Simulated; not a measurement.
**Geometry relaxation of Pt₂₄H (part 3 of 3)**

Continued. System: Pt₂₄H (slab, 25 atoms in the cell). Method: DFT PBE+D3(BJ), scalar-relativistic, plane waves, PAW, no spin polarisation; cutoff 420 eV, 5×4×1 k-mesh, Gaussian smearing of 0.1 eV. The structure derives from an entry of the Crystallography Open Database. The input holds or restrains some coordinates.

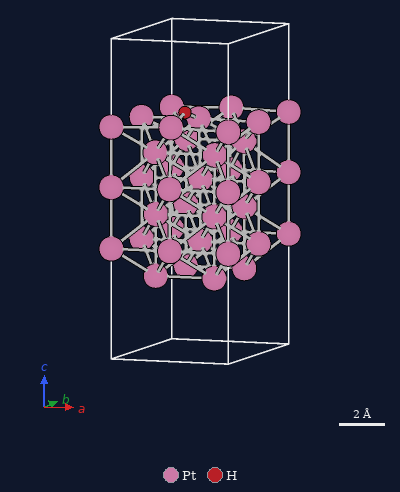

**Figure 1.** The geometry at step 6 of the log (ball-and-stick view of the cell of the calculation, with the vacuum cut short, seen slightly off an axis).

## Output, continued
```
  k-point 8: bands = ["-94.7196", "-94.7150", "-94.6924", "-94.6883", "-94.6743", "-94.6703", "-94.6480", "-94.6478", "-94.6255", "-94.6254", "-94.5979", "-94.5979", "-94.5708", "-94.5707", "-94.4205", "-94.4153", "-93.9572", "-93.9571", "-93.9494", "-93.9492", "-93.7898", "-93.7864", "-93.7581", "-93.7547", "-49.0958", "-49.0774", "-49.0624", "-49.0416", "-49.0350", "-49.0194", "-49.0147", "-49.0017", "-48.9983", "-48.9912", "-48.9729", "-48.9649", "-48.9545", "-48.9476", "-48.9351", "-48.9287",
      "-48.9122", "-48.8982", "-48.8903", "-48.8864", "-48.8650", "-48.8612", "-48.8510", "-48.8429", "-48.8351", "-48.8228", "-48.8198", "-48.8141", "-48.8082", "-48.8050", "-48.7926", "-48.7873", "-48.7739", "-48.7738", "-48.7626", "-48.7556", "-48.7447", "-48.7394", "-48.7375", "-48.7274", "-48.7118", "-48.7081", "-48.6954", "-48.6888", "-48.6647", "-48.6546", "-48.4601", "-48.4414", "-48.3306", "-48.3286", "-48.2773", "-48.2713", "-48.2656", "-48.2612", "-48.2153", "-48.2030",
      "-48.1866", "-48.1848", "-48.1437", "-48.1313", "-48.0194", "-48.0183", "-48.0043", "-48.0000", "-47.9882", "-47.9879", "-47.9874", "-47.9831", "-47.8773", "-47.8715", "-47.8101", "-47.8042", "-4.1018", "-3.9503", "-3.3982", "-3.2238", "-3.0815", "-2.7338", "-2.5659", "-2.2627", "-2.2405", "-2.1120", "-2.0059", "-1.9722", "-1.9321", "-1.8112", "-1.7474", "-1.7234", "-1.7048", "-1.6173", "-1.5560", "-1.5216", "-1.4320", "-1.3299", "-1.3164", "-1.2587",
      "-1.2253", "-1.1734", "-1.1716", "-1.1371", "-1.0740", "-0.9575", "-0.9107", "-0.8310", "-0.7627", "-0.7033", "-0.6495", "-0.5818", "-0.5253", "-0.5060", "-0.4316", "-0.3934", "-0.3380", "-0.3363", "-0.2687", "-0.1585", "-0.1132", "-0.0676", "0.0069", "0.0095", "0.0720", "0.1714", "0.1996", "0.2103", "0.2145", "0.2591", "0.3133", "0.3548", "0.4444", "0.5076", "0.5159", "0.5793", "0.6110", "0.6583", "0.7502", "0.8077",
      "0.8158", "0.8484", "0.8657", "0.9023", "1.0396", "1.0436", "1.0992", "1.1657", "1.1993", "1.3518", "1.3590", "1.3770", "1.4380", "1.6356", "1.6370", "1.6503", "1.6762", "1.7101", "1.7506", "1.7856", "1.8231", "1.8420", "1.8651", "1.9683", "1.9684", "2.0649", "2.1401", "2.1532", "2.1906", "2.2608", "2.3069", "2.3513", "2.3972", "2.4412", "2.5112", "2.5471", "2.6101", "2.7092", "2.7314", "2.7771",
      "2.8366", "2.8671", "2.9082", "3.0546", "3.0798", "3.1232", "3.1519", "3.1793", "3.4249", "3.4904", "3.5190", "3.5355", "3.5574", "3.5703", "3.5895", "3.6627", "3.6717", "3.6938", "3.6949", "3.7530", "3.7834", "3.8038", "3.8746", "3.8918", "4.1885", "4.3625", "4.9528", "5.1819", "5.7206", "5.8833", "6.4008", "6.7104", "6.7898", "6.9041", "7.3546", "7.4690", "7.7046", "7.8947", "8.0055", "8.1828",
      "8.3440", "8.5006", "8.8987", "9.3398", "9.4658", "9.7143", "9.7561", "10.0176", "10.1171", "10.1694", "10.4717", "10.4835", "10.7823", "10.7906", "10.8897", "11.1238", "11.1308", "11.1908", "11.2320", "11.4328"]
--- Relaxed structure (9 steps of the walk, 9 accepted, 0 SCFs on fresh bases) ---
  F+E_penalty+E_count = -300571.18406503 eV   max|allowed force component| = 2.977e-2 eV/Å
  atoms:
    - { symbol: Pt, position: [0.25, 0.25000000000000006, 0.32761787160000005] }
    - { symbol: Pt, position: [0.25, 0.7500000000000001, 0.32761787160000005] }
    - { symbol: Pt, position: [0.7500000000000001, 0.25000000000000006, 0.32761787160000005] }
    - { symbol: Pt, position: [0.7500000000000001, 0.7500000000000001, 0.32761787160000005] }
    - { symbol: Pt, position: [0.5, 0.5000000000000001, 0.3811534113] }
    - { symbol: Pt, position: [0.5, 0.0, 0.3811534113] }
    - { symbol: Pt, position: [0.0, 0.5000000000000001, 0.3811534113] }
    - { symbol: Pt, position: [0.0, 0.0, 0.3811534113] }
    - { symbol: Pt, position: [0.7500000000000001, 0.7500000000000001, 0.43468895110000005] }
    - { symbol: Pt, position: [0.7500000000000001, 0.25000000000000006, 0.43468895110000005] }
    - { symbol: Pt, position: [0.25, 0.7500000000000001, 0.43468895110000005] }
    - { symbol: Pt, position: [0.25, 0.25000000000000006, 0.43468895110000005] }
    - { symbol: Pt, position: [4.813172066396047e-19, -0.0061310683199602535, 0.488172996613639] }
    - { symbol: Pt, position: [-4.813172066396054e-19, 0.5061310683199604, 0.488172996613639] }
    - { symbol: Pt, position: [0.5, -0.009453538786892552, 0.4897553690302446] }
    - { symbol: Pt, position: [0.5, 0.5094535387868927, 0.4897553690302446] }
    - { symbol: Pt, position: [0.24590367288734113, 0.25000000000000006, 0.5399271142603528] }
    - { symbol: Pt, position: [0.256281478516673, 0.7500000000000001, 0.5513398958326025] }
    - { symbol: Pt, position: [0.7540963271126591, 0.25000000000000006, 0.5399271142603528] }
    - { symbol: Pt, position: [0.743718521483327, 0.7500000000000001, 0.5513398958326025] }
    - { symbol: Pt, position: [0.5, 0.4719484370278527, 0.5974456467322183] }
    - { symbol: Pt, position: [0.5, 0.028051562972147313, 0.5974456467322183] }
    - { symbol: Pt, position: [3.549169622722997e-19, 0.49547903105563906, 0.592748911373178] }
    - { symbol: Pt, position: [-3.5491696227230087e-19, 0.004520968944360975, 0.592748911373178] }
    - { symbol: H, position: [0.5, 0.25000000000000006, 0.6199556555613722] }
```

## Trajectory as extended XYZ (Å, eV, eV/Å), 4 of the 9 frames kept, from step=1 to step=9
```
25
Lattice="5.5559 0.0000 0.0000 0.0000 7.8572 0.0000 0.0000 0.0000 25.9449" Properties=species:S:1:pos:R:3:forces:R:3 step=1 energy=-300570.65877
Pt    1.3890    1.9643    8.5000    0.0135   0.0000   0.5508
Pt    1.3890    5.8929    8.5000    0.0126   0.0000   0.5736
Pt    4.1669    1.9643    8.5000   -0.0135   0.0000   0.5508
Pt    4.1669    5.8929    8.5000   -0.0126   0.0000   0.5736
Pt    2.7779    3.9286    9.8890    0.0000  -0.0169  -0.8353
Pt    2.7779    0.0000    9.8890    0.0000   0.0169  -0.8353
Pt    0.0000    3.9286    9.8890    0.0000  -0.0092  -0.8054
Pt    0.0000    0.0000    9.8890    0.0000   0.0092  -0.8054
Pt    4.1669    5.8929   11.2779    0.0018   0.0000   0.2426
Pt    4.1669    1.9643   11.2779   -0.0051   0.0000   0.2563
Pt    1.3890    5.8929   11.2779   -0.0018   0.0000   0.2426
Pt    1.3890    1.9643   11.2779    0.0051   0.0000   0.2563
Pt    0.0000    0.0000   12.6643    0.0000   0.0064  -0.0207
Pt    0.0000    3.9286   12.6643    0.0000  -0.0064  -0.0207
Pt    2.7779    0.0000   12.6643    0.0000  -0.1510  -0.1710
Pt    2.7779    3.9286   12.6643    0.0000   0.1510  -0.1710
Pt    1.3890    1.9643   14.1531   -1.6444   0.0000  -0.9511
Pt    1.3890    5.8929   14.1531   -0.0334   0.0000   0.0053
Pt    4.1669    1.9643   14.1531    1.6444   0.0000  -0.9511
Pt    4.1669    5.8929   14.1531    0.0334   0.0000   0.0053
Pt    2.7779    3.9286   15.3792    0.0000   0.8013   0.3020
Pt    2.7779    0.0000   15.3792    0.0000  -0.8013   0.3020
Pt    0.0000    3.9286   15.3792    0.0000   0.2124   0.0310
Pt    0.0000    0.0000   15.3792    0.0000  -0.2124   0.0310
H     2.7779    1.9643   15.0992    0.0000   0.0000   1.6435
25
Lattice="5.5559 0.0000 0.0000 0.0000 7.8572 0.0000 0.0000 0.0000 25.9449" Properties=species:S:1:pos:R:3:forces:R:3 step=4 energy=-300571.04867
Pt    1.3890    1.9643    8.5000    0.0172   0.0000   0.5578
Pt    1.3890    5.8929    8.5000    0.0233   0.0000   0.5821
Pt    4.1669    1.9643    8.5000   -0.0172   0.0000   0.5578
Pt    4.1669    5.8929    8.5000   -0.0233   0.0000   0.5821
Pt    2.7779    3.9286    9.8890    0.0000  -0.0289  -0.8474
Pt    2.7779    0.0000    9.8890    0.0000   0.0289  -0.8474
Pt    0.0000    3.9286    9.8890    0.0000   0.0100  -0.8236
Pt    0.0000    0.0000    9.8890    0.0000  -0.0100  -0.8236
Pt    4.1669    5.8929   11.2779    0.0223   0.0000   0.2333
Pt    4.1669    1.9643   11.2779   -0.0749   0.0000   0.2838
Pt    1.3890    5.8929   11.2779   -0.0223   0.0000   0.2333
Pt    1.3890    1.9643   11.2779    0.0749   0.0000   0.2838
Pt    0.0000    0.0128   12.6608    0.0000  -0.0221   0.0028
Pt    0.0000    3.9158   12.6608    0.0000   0.0221   0.0028
Pt    2.7779   -0.0014   12.6677    0.0000  -0.0420  -0.0040
Pt    2.7779    3.9300   12.6677    0.0000   0.0420  -0.0040
Pt    1.3677    1.9643   14.1591   -0.0935   0.0000  -0.0973
Pt    1.3938    5.8929   14.1344   -0.0119   0.0000   0.0057
Pt    4.1881    1.9643   14.1591    0.0935   0.0000  -0.0973
Pt    4.1620    5.8929   14.1344    0.0119   0.0000   0.0057
Pt    2.7779    3.9441   15.4099    0.0000  -0.0790   0.0221
Pt    2.7779   -0.0155   15.4099    0.0000   0.0790   0.0221
Pt    0.0000    3.9729   15.3832    0.0000  -0.0125  -0.0043
Pt    0.0000   -0.0443   15.3832    0.0000   0.0125  -0.0043
H     2.7779    1.9643   15.5106    0.0000   0.0000   0.1773
25
Lattice="5.5559 0.0000 0.0000 0.0000 7.8572 0.0000 0.0000 0.0000 25.9449" Properties=species:S:1:pos:R:3:forces:R:3 step=6 energy=-300571.15352
Pt    1.3890    1.9643    8.5000    0.0141   0.0000   0.6577
Pt    1.3890    5.8929    8.5000    0.0411   0.0000   0.5146
Pt    4.1669    1.9643    8.5000   -0.0141   0.0000   0.6577
Pt    4.1669    5.8929    8.5000   -0.0411   0.0000   0.5146
Pt    2.7779    3.9286    9.8890    0.0000   0.0010  -0.8633
Pt    2.7779    0.0000    9.8890    0.0000  -0.0010  -0.8633
Pt    0.0000    3.9286    9.8890    0.0000   0.1146  -0.8290
Pt    0.0000    0.0000    9.8890    0.0000  -0.1146  -0.8290
Pt    4.1669    5.8929   11.2779    0.0320   0.0000   0.3398
Pt    4.1669    1.9643   11.2779   -0.1767   0.0000   0.0445
Pt    1.3890    5.8929   11.2779   -0.0320   0.0000   0.3398
Pt    1.3890    1.9643   11.2779    0.1767   0.0000   0.0445
Pt    0.0000   -0.0117   12.6554    0.0000  -0.1060   0.0076
Pt    0.0000    3.9403   12.6554    0.0000   0.1060   0.0076
Pt    2.7779   -0.0460   12.6780    0.0000  -0.0450  -0.0157
Pt    2.7779    3.9746   12.6780    0.0000   0.0450  -0.0157
Pt    1.3668    1.9643   14.0526   -0.1515   0.0000  -0.1343
Pt    1.4151    5.8929   14.2239   -0.0030   0.0000   0.0293
Pt    4.1891    1.9643   14.0526    0.1515   0.0000  -0.1343
Pt    4.1408    5.8929   14.2239    0.0030   0.0000   0.0293
Pt    2.7779    3.7712   15.4331    0.0000   0.0970   0.1717
Pt    2.7779    0.1574   15.4331    0.0000  -0.0970   0.1717
Pt    0.0000    3.9293   15.3671    0.0000  -0.0177   0.0189
Pt    0.0000   -0.0007   15.3671    0.0000   0.0177   0.0189
H     2.7779    1.9643   15.9010    0.0000   0.0000   0.1164
25
Lattice="5.5559 0.0000 0.0000 0.0000 7.8572 0.0000 0.0000 0.0000 25.9449" Properties=species:S:1:pos:R:3:forces:R:3 step=9 energy=-300571.18406
Pt    1.3890    1.9643    8.5000    0.0227   0.0000   0.7252
Pt    1.3890    5.8929    8.5000    0.0522   0.0000   0.4805
Pt    4.1669    1.9643    8.5000   -0.0227   0.0000   0.7252
Pt    4.1669    5.8929    8.5000   -0.0522   0.0000   0.4805
Pt    2.7779    3.9286    9.8890    0.0000   0.0467  -0.8143
Pt    2.7779    0.0000    9.8890    0.0000  -0.0467  -0.8143
Pt    0.0000    3.9286    9.8890    0.0000   0.1532  -0.7900
Pt    0.0000    0.0000    9.8890    0.0000  -0.1532  -0.7900
Pt    4.1669    5.8929   11.2779   -0.0441   0.0000   0.4100
Pt    4.1669    1.9643   11.2779   -0.1792   0.0000   0.0133
Pt    1.3890    5.8929   11.2779    0.0441   0.0000   0.4100
Pt    1.3890    1.9643   11.2779    0.1792   0.0000   0.0133
Pt    0.0000   -0.0482   12.6656    0.0000  -0.0023  -0.0073
Pt    0.0000    3.9768   12.6656    0.0000   0.0023  -0.0073
Pt    2.7779   -0.0743   12.7066    0.0000  -0.0075  -0.0086
Pt    2.7779    4.0029   12.7066    0.0000   0.0075  -0.0086
Pt    1.3662    1.9643   14.0083    0.0049   0.0000  -0.0029
Pt    1.4239    5.8929   14.3044    0.0111   0.0000  -0.0136
Pt    4.1897    1.9643   14.0083   -0.0049   0.0000  -0.0029
Pt    4.1320    5.8929   14.3044   -0.0111   0.0000  -0.0136
Pt    2.7779    3.7082   15.5006    0.0000   0.0229  -0.0185
Pt    2.7779    0.2204   15.5006    0.0000  -0.0229  -0.0185
Pt    0.0000    3.8931   15.3788    0.0000   0.0061   0.0114
Pt    0.0000    0.0355   15.3788    0.0000  -0.0061   0.0114
H     2.7779    1.9643   16.0847    0.0000   0.0000   0.0298
```

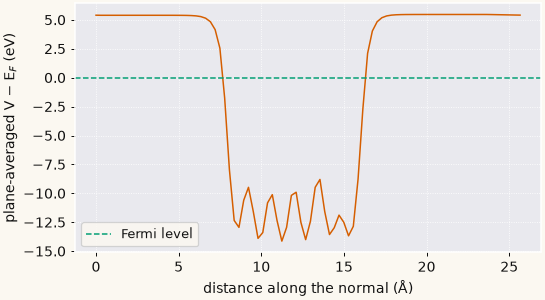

**Figure 2.** Plane average of the electrostatic potential energy of an electron across the cell, from the Fermi level. The vacuum level lies 5.46 eV above the Fermi level on the upper side and 5.39 eV on the lower.

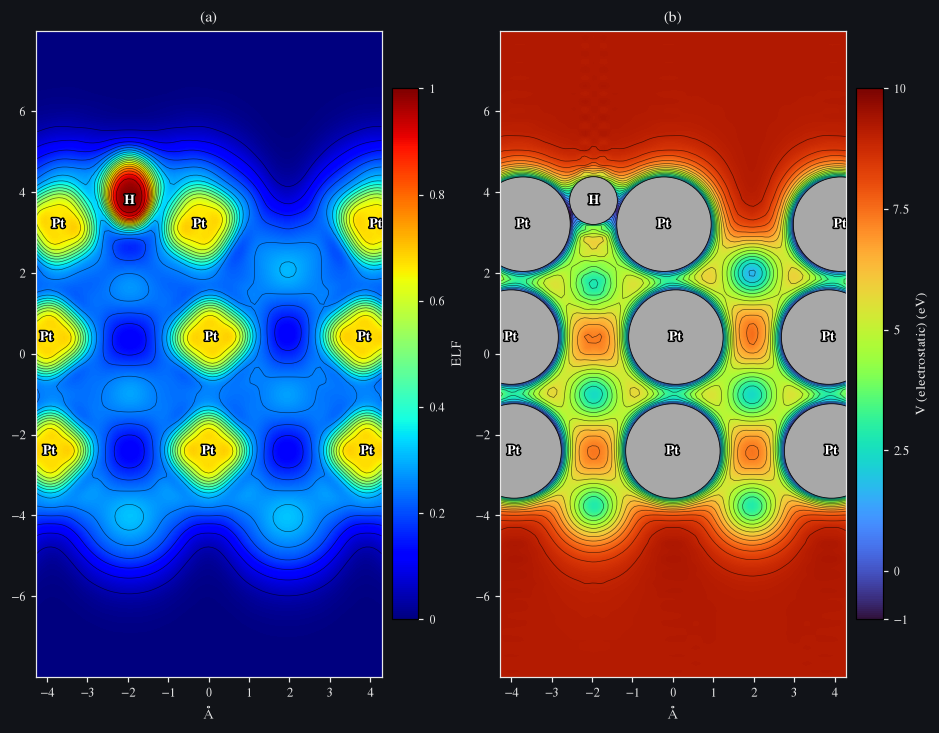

**Figure 3.** (a) electron localisation function; (b) electrostatic potential (local pseudopotential plus Hartree) felt by an electron on the (100) plane of the calculation cell, a cut from vacuum to vacuum. Grey discs, where drawn, cover atomic cores. Atoms in the plane: Pt and H. Pt–H (1.84 Å): the ELF climbs to about 1 towards the hydrogen, as it does in any bond to H. Pt–Pt (2.82 Å): the ELF is about 0.25 at the midpoint (no localised pair between them). The strong features right at Pt lie inside the PAW spheres (semicore, d or f shells) and say nothing about bonding. In a PAW calculation such maps are meaningful between the atoms, not at the nuclei.

Time and hardware: a run of the PBE+D3(BJ) relaxation behind this (25 atoms in its input) needed 8.3 min of wall time on 8 threads of Intel Xeon at 2.5 GHz (Skylake/Cascade Lake), with a peak memory of 9 GiB. The command was `dft run input.yaml --threads 8 --pin off --max-ram 22528MiB --backend cpu --events-out ev --progress --plain --runs-dir out`. The host was shared with other jobs. The program was a development build.
